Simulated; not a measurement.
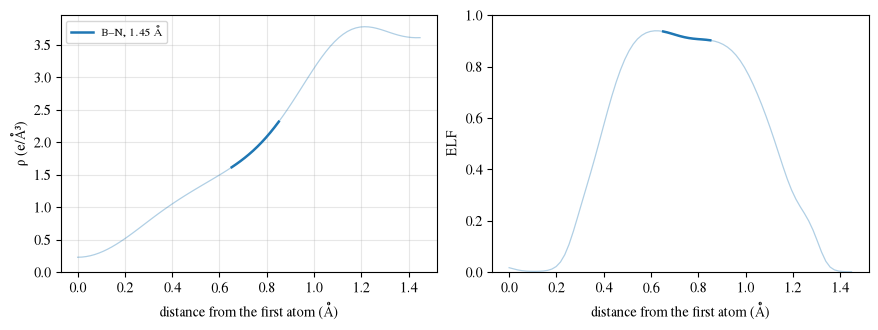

Figure. BN (slab). Valence pseudo-density and ELF along straight lines between neighbouring atoms. Thin, pale parts lie inside the atomic spheres.

These are results of DFT PBE+D3(BJ), scalar-relativistic, plane waves, PAW, not measurements.

The density is the valence pseudo-density of a PAW calculation; it isn't the true density close to the nuclei.

Q: What can be read from the curves?

A: B–N (1.45 Å): ρ is about 1.8 e/Å³ halfway; the ELF peaks at about 0.95 between the atoms: a shared but strongly polarised pair.

The PBE+D3(BJ) single point behind this (2 atoms in its input) took 4.9 s of wall time on one thread (processor not recorded). The program was a development build.
